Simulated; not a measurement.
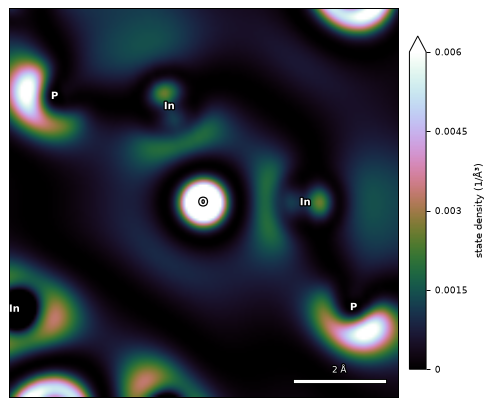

*O on a phosphorus site in InP (54-site supercell, relaxed). Density of the Kohn–Sham states between +1.02 and +1.08 eV from the Fermi level, scaled to one electron: a map on a plane through the defect site (centre) and two of its neighbours; periodic copies of the defect may show near the edges.*

Host space group F-43m; k mesh 1×1×1 (Γ alone, too coarse to place levels well against the band edges), Gaussian smearing of 0.05 eV; spin-polarised. The defect started at one place with small seeded moments; other sites and spin states weren't tried.

These are results of an electronic-structure code, DFT PBE, scalar-relativistic, plane waves, PAW, not measurements.

Core electrons are frozen (PAW), so the fields are smoothed inside the atomic spheres.

Is this a localised defect state, and where does it sit?

Answer. The summed density of these states is spread over much of the cell: under 10 % lies on the five atoms within 2.3 Å of the site, out of 54.
- Shares are sums over atomic cells sized by the Bader volumes.
- Projected on a minimal set of atomic orbitals, a measure other than the cells, its character is In 5s (45 %), P 3s (30 %) and In 5p (15 %).
- The window holds 2 spin-orbitals, empty.
- The perfect supercell's gap on this k mesh is 0.7 eV (semilocal functionals narrow gaps, and a coarse mesh can miss the band edges).

Run times: 26 s (state densities), 5.2 s (perfect supercell) and 2.9 min (neutral defect), on 8 threads of Intel(R) Xeon(R) Platinum 8259CL CPU @ 2.50GHz (Skylake/Cascade Lake) (shared host).
